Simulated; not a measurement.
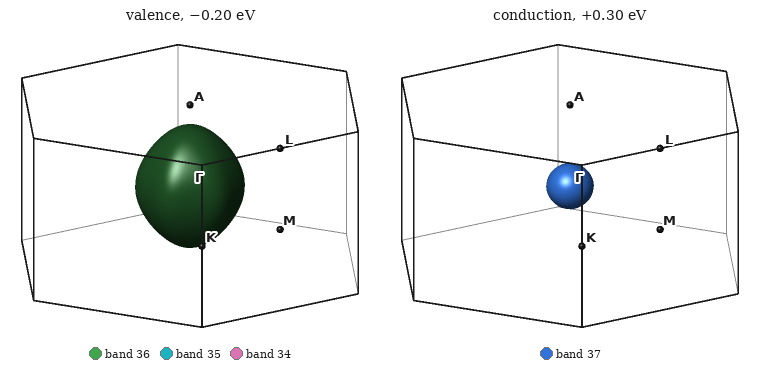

CuI (space group P6_3mc, No. 186): constant-energy surfaces at both band edges (energies from each edge).

Method: DFT PBE, scalar-relativistic, plane waves, PAW; levels and slopes on a dense k mesh at the converged density. No spin polarisation. k mesh for the levels: 30×30×16. Unrelaxed database geometry.

Masses come from a second pass at points close to the extrema; at the energies drawn a band may no longer be parabolic.

**What kind of gap has this crystal, and what size does the calculation give?**

The gap is direct, 1.10 eV at this level of theory (semilocal functionals give gaps that are too small, and can reorder valleys that lie close).

**Give the valleys and their effective masses.**

Valence band (extrema up to 0.20 eV from the edge): one maximum at Γ, two bands meeting there, with masses of 0.20 and 1.40 mₑ along x, 0.20 and 1.40 mₑ along y and 1.77 mₑ along z. Band 36 forms the valence edge; band 35 meets it there and band 34 begins 0.16 eV lower (at Γ).
Conduction band (extrema up to 0.30 eV from the edge): one minimum at Γ, mass 0.16 mₑ in all directions. Band 37 forms the conduction edge.

Where one band's surface lies inside another's, the outer one hides all or part of it.

Spin-orbit coupling, left out here, can change the gap, its kind, the place of the band edges and the masses, since the compound holds I.

Cost: 7.3 min on 1 thread of Arm Neoverse V1, on a shared host, peak memory 1.7 GiB.
